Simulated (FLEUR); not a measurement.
**Energy of W2C along an even scaling of the cell**

System: W2C (P-3m1, 3 atoms in the cell).
Method: Kohn-Sham DFT of a periodic cell, PBE, all-electron, no spin polarisation (FLEUR MaX-R8.1 (later development tree)).

The 7 runs differ only in the geometry, by an even scaling of the cell at fixed fractional positions. The structure derives from a Materials Project entry.

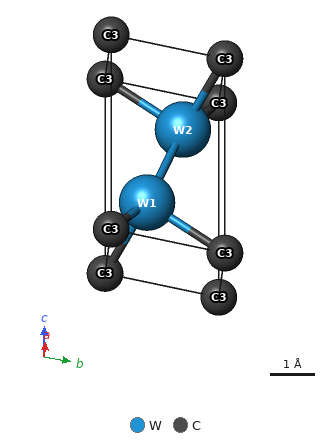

Figure 1. The structure of run 4 (ball-and-stick view of the cell of the calculation, seen at an oblique angle; atoms are numbered from 1 in the order of the input).

### Input of run 4
```
<?xml version="1.0" encoding="UTF-8" standalone="no"?>
<fleurInput fleurInputVersion="0.39">
   <comment>
      W2C                                                                                                 
   </comment>
   <calculationSetup>
      <cutoffs Kmax="5.22" Gmax="16.2" GmaxXC="16.2" numbands="0"/>
      <scfLoop itmax="60" minDistance="0.00001" maxIterBroyd="15" imix="Anderson" alpha="0.05" precondParam="0.0" spinf="2.0" sdNocoIR="T"/>
      <coreElectrons ctail="T" frcor="F" kcrel="0" coretail_lmax="0"/>
      <xcFunctional name="pbe" relativisticCorrections="F"/>
      <magnetism jspins="1"/>
      <soc l_soc="F" theta="0.0" phi="0.0" spav="F"/>
      <expertModes spex="0" secvar="F"/>
      <geometryOptimization l_f="T" forcealpha="1.0" forcemix="BFGS" epsdisp="0.0005" epsforce="0.0002"/>
      <ldaU l_linMix="F" mixParam="0.05" spinf="1.0"/>
   </calculationSetup>
   <cell>
      <bzIntegration valenceElectrons="60.0" mode="hist" fermiSmearingEnergy="0.00183747">
         <kPointListSelection listName="default-1"/>
         <!-- k-points included here -->
         <xi:include xmlns:xi="http://www.w3.org/2001/XInclude" href="kpts.xml"> </xi:include>
      </bzIntegration>
      <!-- symmetry operations included here -->
      <xi:include xmlns:xi="http://www.w3.org/2001/XInclude" href="sym.xml"> </xi:include>
      <bulkLattice scale="1.0">
         <bravaisMatrix>
            <row-1>    5.8015454534017792     0.0000000000000000     0.0000000000000000</row-1>
            <row-2>   -2.9007727267008896     5.0242857437621185     0.0000000000000000</row-2>
            <row-3>    0.0000000000000000     0.0000000000000000     8.8409476136601288</row-3>
         </bravaisMatrix>
      </bulkLattice>
   </cell>
   <atomSpecies>
      <species name="Tungsten (W)" element="W" atomicNumber="74">
         <mtSphere radius="2.24" gridPoints="763" logIncrement="0.017"/>
         <atomicCutoffs lmax="9" lnonsphr="7"/>
         <electronConfig flipSpins="F">
            <coreConfig>(1s1/2) (2s1/2) (2p1/2) (2p3/2) (3s1/2) (3p1/2) (3p3/2) (4s1/2) (3d3/2) (3d5/2) (4p1/2) (4p3/2) (4d3/2) (4d5/2)</coreConfig>
            <valenceConfig>(5s1/2) (5p1/2) (5p3/2) (6s1/2) (4f5/2) (4f7/2) (5d3/2) (5d5/2)</valenceConfig>
            <stateOccupation state="(5d3/2)" spinUp="0.800000" spinDown="0.800000"/>
            <stateOccupation state="(5d5/2)" spinUp="1.200000" spinDown="1.200000"/>
         </electronConfig>
         <energyParameters s="6" p="6" d="5" f="4"/>
         <lo type="SCLO" l="0" n="5" eDeriv="0"/>
         <lo type="SCLO" l="1" n="5" eDeriv="0"/>
         <lo type="SCLO" l="2" n="5" eDeriv="2"/>
         <lo type="SCLO" l="3" n="4" eDeriv="2"/>
      </species>
      <species name="Carbon (C)" element="C" atomicNumber="6">
         <mtSphere radius="1.38" gridPoints="473" logIncrement="0.022"/>
         <atomicCutoffs lmax="8" lnonsphr="6"/>
         <electronConfig flipSpins="F">
            <coreConfig>(1s1/2)</coreConfig>
            <valenceConfig>(2s1/2) (2p1/2) (2p3/2)</valenceConfig>
            <stateOccupation state="(2p1/2)" spinUp="0.333333" spinDown="0.333333"/>
            <stateOccupation state="(2p3/2)" spinUp="0.666667" spinDown="0.666667"/>
         </electronConfig>
         <energyParameters s="2" p="2" d="3" f="4"/>
         <lo type="SCLO" l="0" n="2" eDeriv="2"/>
         <lo type="SCLO" l="1" n="2" eDeriv="2"/>
         <lo type="SCLO" l="2" n="3" eDeriv="2"/>
      </species>
   </atomSpecies>
   <atomGroups>
      <atomGroup species="Tungsten (W)">
         <relPos label="                   1">-1.000/3.000 1.000/3.000 .2536690000</relPos>
         <relPos label="                   2">1.000/3.000 -1.000/3.000 -.2536690000</relPos>
         <force calculate="T" relaxXYZ="TTT"/>
      </atomGroup>
      <atomGroup species="Carbon (C)">
         <relPos label="                   3">.0000000000 .0000000000 .0000000000</relPos>
         <force calculate="T" relaxXYZ="TTT"/>
      </atomGroup>
   </atomGroups>
   <output dos="F" band="F" slice="F">
      <checks vchk="F" cdinf="F"/>
      <bandDOS minEnergy="-.5*Htr" maxEnergy="0.5*Htr" sigma="0.015" storeEVData="T"/>
      <vacuumDOS vacdos="F" integ="F" star="F" nstars="0" locx1="0.0" locy1="0.0" locx2="0.0" locy2="0.0" nstm="0" tworkf="0.0"/>
      <unfoldingBand unfoldBand="F" supercellX="1" supercellY="1" supercellZ="1"/>
      <plotting iplot="0" polar="F">
         <plot TwoD="T" vec1="  1.0  0.0  0.0" vec2="  0.0  1.0  0.0" vec3="  0.0  0.0  1.0" zero="  0.0  0.0  0.0" file="plot"/>
      </plotting>
      <chargeDensitySlicing numkpt="0" minEigenval="0.0" maxEigenval="0.0" nnne="0" pallst="F"/>
      <specialOutput eonly="F"/>
      <moessbauerParams electricFieldGradient="T" isomerShift="T" coreHyperfine="T" valenceHyperfine="T"/>
      <magneticCircularDichroism mcd="F" energyLo="-10.0" energyUp="0.0"/>
   </output>
  <!-- We include the file relax.xml here to enable relaxations (see documentation) -->
  <xi:include xmlns:xi="http://www.w3.org/2001/XInclude" href="relax.xml"> <xi:fallback/> </xi:include>
</fleurInput>
```

Command:
```bash
inpgen -f crystal.txt -profile fastHighL; fleur_MPI
```

Lattice vectors (Å) and fractional positions of run 4:
```
   3.070046    0.000000    0.000000
  -1.535023    2.658738    0.000000
   0.000000    0.000000    4.678428
W   0.666667  0.333333  0.253669
W   0.333333  0.666667  0.746331
C   0.000000  0.000000  0.000000
```

Run 2 has the same physical settings and fractional positions; its lattice vectors (Å) are:
```
   3.028553    0.000000    0.000000
  -1.514277    2.622804    0.000000
   0.000000    0.000000    4.615198
```

### Results, with one run withheld

```tsv
run	volume per atom (Å³)	free energy per atom, from the lowest run given (meV)
1	11.965	44.89
2	12.220	?
3	12.475	2.92
4	12.729	0.00
5	12.984	7.49
6	13.238	24.38
7	13.493	49.68
```

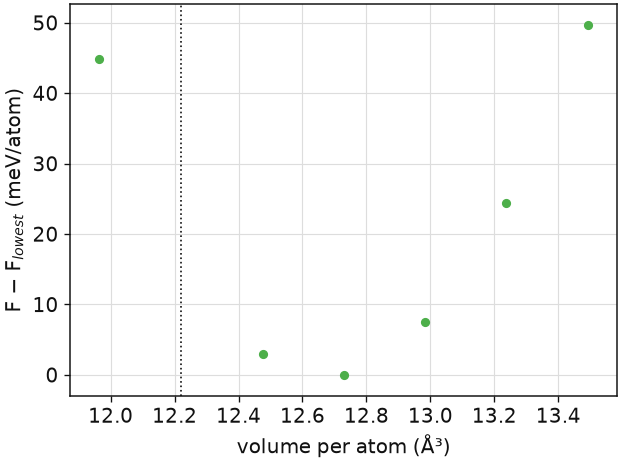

Figure 2. Free energy per atom of the runs given; the dotted line marks run 2.

What should run 2 give?

A cubic polynomial in V^(−2/3) (the Birch–Murnaghan form), fitted to the 6 runs given, misses them by at most 0.03 meV per atom. With x = V^(−2/3) − 0.18278 Å⁻², it reads F = 1.029 − 2148.3 x + 8.7571e+05 x² + 6.7844e+05 x³ (meV per atom). At run 2 it gives 17.43 meV per atom, and the run itself gives 17.44. The fit has its minimum at 12.669 Å³ per atom, where V d²F/dV² gives 334 GPa. Cell shape and fractional positions are held, so this is the stiffness under even scaling; the relaxed bulk modulus wasn't computed.

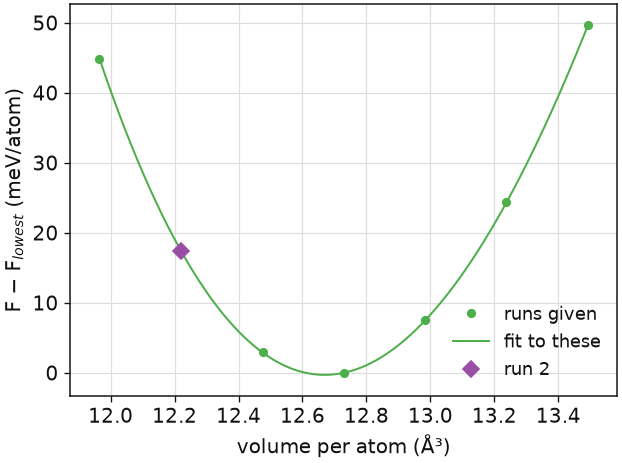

Figure 3. The fit and the withheld run.

### Output (run 2)
```
Welcome to FLEUR        (www.flapw.de)
      MaX-Release 8.1          (www.max-centre.eu)

 ========== k-point set info ==========
 Selected k-point list: default-1
 k-point list type: mesh
 10 x 10 x 6
 Number of k points: 72

 ------------Calculation Setup---------------------------
 Number of MPI-tasks      :            1
 Number of PE/node        :            1
 Number of OMP-threads    :            1
 Most efficient MPI parallelization for:
           1           2           3           4           6           8           9          12          18          24          36          72
 Additional eigenvalue parallelization possible
 Number of basis functions:          690
 Approximate size of matrices (H+S) per k-point:         0.007 GB
 --------------------------------------------------------

 Iteration:     1   Distance:      24.35474798 me/bohr^3

 Iteration:     2   Distance:      20.46096401 me/bohr^3

 Iteration:     3   Distance:       8.35140958 me/bohr^3

 Iteration:     4   Distance:       5.99412401 me/bohr^3

 Iteration:     5   Distance:       1.89047310 me/bohr^3

 Iteration:     6   Distance:       1.06709851 me/bohr^3

 Iteration:     7   Distance:       0.85246312 me/bohr^3

 Iteration:     8   Distance:       0.20216653 me/bohr^3

 Iteration:     9   Distance:       0.15982622 me/bohr^3

 Iteration:    10   Distance:       0.03369822 me/bohr^3

 Iteration:    11   Distance:       0.00806439 me/bohr^3

 Iteration:    12   Distance:       0.00523812 me/bohr^3

 Iteration:    13   Distance:       0.00059413 me/bohr^3

 Iteration:    14   Distance:       0.00078642 me/bohr^3

 Iteration:    15   Distance:       0.00009998 me/bohr^3

 Iteration:    16   Distance:       0.00009067 me/bohr^3

 Iteration:    17   Distance:       0.00003162 me/bohr^3

 Iteration:    18   Distance:       0.00001290 me/bohr^3

 Iteration:    19   Distance:       0.00000372 me/bohr^3

 ********************************************************************
 Run finished successfully
 Stop message:
   all done
 ********************************************************************
```

Notes: Spin–orbit coupling is left out, which matters for W.

Wall-clock times with 3 atoms in the input: PBE equation of state (6 runs), 1.8 to 2.7 min each; PBE single point, 3.4 min. They ran on one thread of Intel Xeon 6975P-C (Granite Rapids). This isn't a like-for-like benchmark. The hosts were shared with other jobs.
